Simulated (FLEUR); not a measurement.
**ZnS: 7 runs along one coordinate**

System: ZnS (F-43m, 2 atoms in the cell).
Method: Kohn-Sham DFT of a periodic cell, PBEsol, all-electron, no spin polarisation (FLEUR MaX-R8.1 (later development tree)).

The 7 runs differ only in the geometry, by an even scaling of the cell at fixed fractional positions. The structure derives from an entry of the Crystallography Open Database.

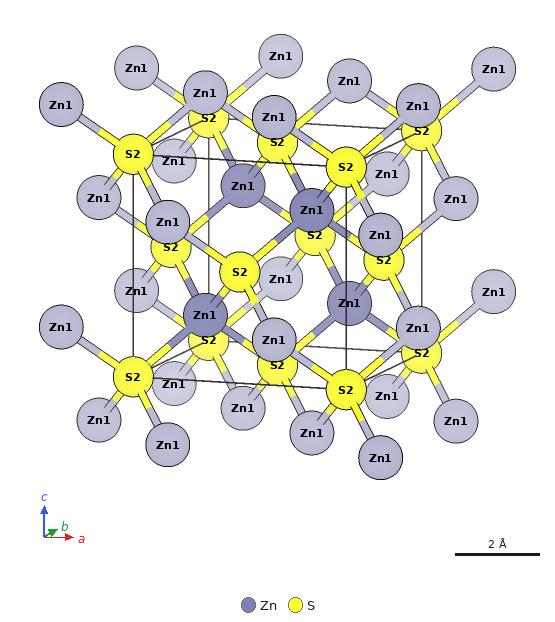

Figure 1. The structure of run 4 (ball-and-stick view of the cell 4 times as large as that of the calculation, set on its symmetry axes, seen slightly off an axis; neighbours outside the cell are drawn fainter; atoms are numbered from 1 in the order of the input).

**Input of run 4**
```
<?xml version="1.0" encoding="UTF-8" standalone="no"?>
<fleurInput fleurInputVersion="0.39">
   <comment>
      ZnS                                                                                                 
   </comment>
   <calculationSetup>
      <cutoffs Kmax="5.27" Gmax="16.3" GmaxXC="16.3" numbands="0"/>
      <scfLoop itmax="60" minDistance="0.00001" maxIterBroyd="15" imix="Anderson" alpha="0.05" precondParam="0.0" spinf="2.0" sdNocoIR="T"/>
      <coreElectrons ctail="T" frcor="F" kcrel="0" coretail_lmax="0"/>
      <xcFunctional name="PBEs" relativisticCorrections="F"/>
      <magnetism jspins="1"/>
      <soc l_soc="F" theta="0.0" phi="0.0" spav="F"/>
      <expertModes spex="0" secvar="F"/>
      <geometryOptimization l_f="F" forcealpha="1.0" forcemix="BFGS" epsdisp="0.00001" epsforce="0.00001"/>
      <ldaU l_linMix="F" mixParam="0.05" spinf="1.0"/>
   </calculationSetup>
   <cell>
      <bzIntegration valenceElectrons="26.0" mode="hist" fermiSmearingEnergy="0.00183747">
         <kPointListSelection listName="default-1"/>
         <!-- k-points included here -->
         <xi:include xmlns:xi="http://www.w3.org/2001/XInclude" href="kpts.xml"> </xi:include>
      </bzIntegration>
      <!-- symmetry operations included here -->
      <xi:include xmlns:xi="http://www.w3.org/2001/XInclude" href="sym.xml"> </xi:include>
      <bulkLattice scale="1.0">
         <bravaisMatrix>
            <row-1>    0.0000000000000000     5.1060399886691998     5.1060399886691998</row-1>
            <row-2>    5.1060399886691998     0.0000000000000000     5.1060399886691998</row-2>
            <row-3>    5.1060399886691998     5.1060399886691998     0.0000000000000000</row-3>
         </bravaisMatrix>
      </bulkLattice>
   </cell>
   <atomSpecies>
      <species name="Zinc (Zn)" element="Zn" atomicNumber="30">
         <mtSphere radius="2.11" gridPoints="721" logIncrement="0.017"/>
         <atomicCutoffs lmax="9" lnonsphr="9"/>
         <electronConfig flipSpins="F">
            <coreConfig>(1s1/2) (2s1/2) (2p1/2) (2p3/2)</coreConfig>
            <valenceConfig>(3s1/2) (3p1/2) (3p3/2) (4s1/2) (3d3/2) (3d5/2)</valenceConfig>
         </electronConfig>
         <energyParameters s="4" p="4" d="3" f="4"/>
         <lo type="SCLO" l="0" n="3" eDeriv="0"/>
         <lo type="SCLO" l="1" n="3" eDeriv="0"/>
         <lo type="SCLO" l="1" n="3" eDeriv="1"/>
         <lo type="HELO" l="2" n="4" eDeriv="0"/>
         <lo type="HELO" l="2" n="4" eDeriv="1"/>
         <lo type="SCLO" l="3" n="4" eDeriv="2"/>
      </species>
      <species name="Sulfur (S)" element="S" atomicNumber="16">
         <mtSphere radius="1.86" gridPoints="635" logIncrement="0.018"/>
         <atomicCutoffs lmax="8" lnonsphr="8"/>
         <electronConfig flipSpins="F">
            <coreConfig>(1s1/2) (2s1/2) (2p1/2) (2p3/2)</coreConfig>
            <valenceConfig>(3s1/2) (3p1/2) (3p3/2)</valenceConfig>
            <stateOccupation state="(3p1/2)" spinUp="0.666667" spinDown="0.666667"/>
            <stateOccupation state="(3p3/2)" spinUp="1.333333" spinDown="1.333333"/>
         </electronConfig>
         <energyParameters s="3" p="3" d="3" f="4"/>
         <lo type="SCLO" l="0" n="3" eDeriv="2"/>
         <lo type="SCLO" l="1" n="3" eDeriv="2"/>
         <lo type="SCLO" l="2" n="3" eDeriv="2"/>
         <lo type="SCLO" l="3" n="4" eDeriv="2"/>
      </species>
   </atomSpecies>
   <atomGroups>
      <atomGroup species="Zinc (Zn)">
         <relPos label="                   1">-1.000/4.000 -1.000/4.000 -1.000/4.000</relPos>
         <force calculate="T" relaxXYZ="TTT"/>
      </atomGroup>
      <atomGroup species="Sulfur (S)">
         <relPos label="                   2">.0000000000 .0000000000 .0000000000</relPos>
         <force calculate="T" relaxXYZ="TTT"/>
      </atomGroup>
   </atomGroups>
   <output dos="F" band="F" slice="F">
      <checks vchk="F" cdinf="F"/>
      <bandDOS minEnergy="-.5*Htr" maxEnergy="0.5*Htr" sigma="0.015" storeEVData="T"/>
      <vacuumDOS vacdos="F" integ="F" star="F" nstars="0" locx1="0.0" locy1="0.0" locx2="0.0" locy2="0.0" nstm="0" tworkf="0.0"/>
      <unfoldingBand unfoldBand="F" supercellX="1" supercellY="1" supercellZ="1"/>
      <plotting iplot="0" polar="F">
         <plot TwoD="T" vec1="  1.0  0.0  0.0" vec2="  0.0  1.0  0.0" vec3="  0.0  0.0  1.0" zero="  0.0  0.0  0.0" file="plot"/>
      </plotting>
      <chargeDensitySlicing numkpt="0" minEigenval="0.0" maxEigenval="0.0" nnne="0" pallst="F"/>
      <specialOutput eonly="F"/>
      <moessbauerParams electricFieldGradient="T" isomerShift="T" coreHyperfine="T" valenceHyperfine="T"/>
      <magneticCircularDichroism mcd="F" energyLo="-10.0" energyUp="0.0"/>
   </output>
  <!-- We include the file relax.xml here to enable relaxations (see documentation) -->
  <xi:include xmlns:xi="http://www.w3.org/2001/XInclude" href="relax.xml"> <xi:fallback/> </xi:include>
</fleurInput>
```

Command:
```bash
inpgen -f crystal.txt -profile fastHighL; fleur_MPI
```

Run 2 has the same physical settings and fractional positions; its lattice vectors (Å) are:
```
   0.000000    2.665482    2.665482
   2.665482    0.000000    2.665482
   2.665482    2.665482    0.000000
```

**Results, with one run withheld**

```csv
run,volume per atom (Å³),"free energy per atom, from the lowest run given (meV)",gap on the mesh (eV)
1,18.543,5.94,2.24
2,18.938,?,?
3,19.332,0.00,2.06
4,19.727,3.04,1.98
5,20.121,9.54,1.89
6,20.516,19.12,1.81
7,20.910,31.46,1.73
```

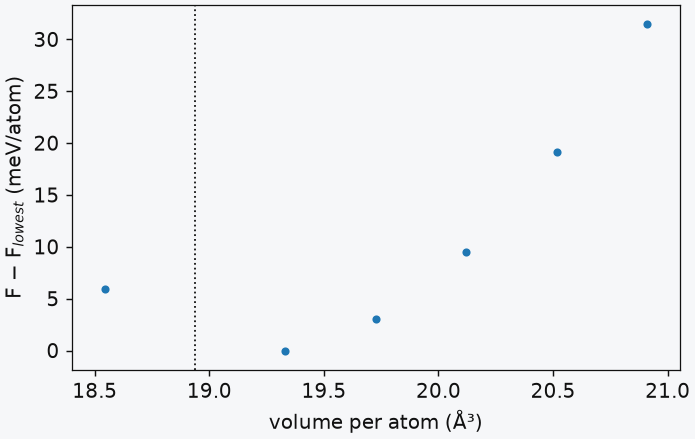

Figure 2. Free energy per atom of the runs given; the dotted line marks run 2.

Fit the runs given and predict run 2.

A cubic polynomial in V^(−2/3) (the Birch–Murnaghan form), fitted to the 6 runs given, misses them by at most 0.01 meV per atom. With x = V^(−2/3) − 0.13648 Å⁻², it reads F = 4.4731 − 3177.2 x + 5.3981e+05 x² + 8.1897e+05 x³ (meV per atom). At run 2 it gives 0.81 meV per atom, and the run itself gives 0.81. The fit has its minimum at 19.213 Å³ per atom, where V d²F/dV² gives 78.8 GPa: the bulk modulus at this level, since symmetry fixes the shape and the positions. The gap on the mesh goes, without turning, from 2.24 eV in run 1 to 1.73 eV in run 7; run 2 has 2.15 eV. These are gaps of this functional on this mesh, which can miss the band edges; they aren't the measured gap.

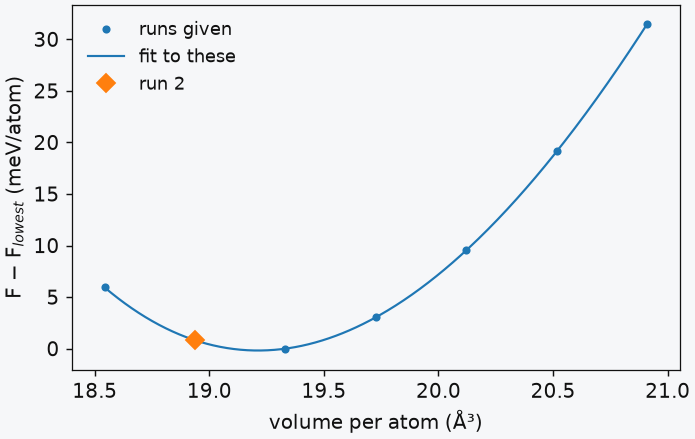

Figure 3. The fit and the withheld run.

**Output (run 2)**
```
Welcome to FLEUR        (www.flapw.de)
      MaX-Release 8.1          (www.max-centre.eu)

 ========== k-point set info ==========
 Selected k-point list: default-1
 k-point list type: mesh
 9 x 9 x 9
 Number of k points: 35

 ------------Calculation Setup---------------------------
 Number of MPI-tasks      :            1
 Number of PE/node        :            1
 Number of OMP-threads    :            1
 Most efficient MPI parallelization for:
           1           5           7          35
 Additional eigenvalue parallelization possible
 Number of basis functions:          726
 Approximate size of matrices (H+S) per k-point:         0.016 GB
 --------------------------------------------------------

 Iteration:     1   Distance:       9.40914797 me/bohr^3

 Iteration:     2   Distance:       8.14480200 me/bohr^3

 Iteration:     3   Distance:       4.87941046 me/bohr^3

 Iteration:     4   Distance:       2.61702205 me/bohr^3

 Iteration:     5   Distance:       2.33863424 me/bohr^3

 Iteration:     6   Distance:       0.40880466 me/bohr^3

 Iteration:     7   Distance:       0.38022007 me/bohr^3

 Iteration:     8   Distance:       0.03108981 me/bohr^3

 Iteration:     9   Distance:       0.02719237 me/bohr^3

 Iteration:    10   Distance:       0.00169945 me/bohr^3

 Iteration:    11   Distance:       0.00064596 me/bohr^3

 Iteration:    12   Distance:       0.00027241 me/bohr^3

 Iteration:    13   Distance:       0.00007442 me/bohr^3

 Iteration:    14   Distance:       0.00005114 me/bohr^3

 Iteration:    15   Distance:       0.00000285 me/bohr^3

 ********************************************************************
 Run finished successfully
 Stop message:
   all done
 ********************************************************************
```

Wall-clock times with 2 atoms in the input: PBEsol equation of state (6 runs), 96 s to 1.9 min each; PBEsol single point, 1.8 min. They ran on one thread of Intel Xeon 6975P-C (Granite Rapids). This isn't a like-for-like benchmark. The hosts were shared with other jobs.
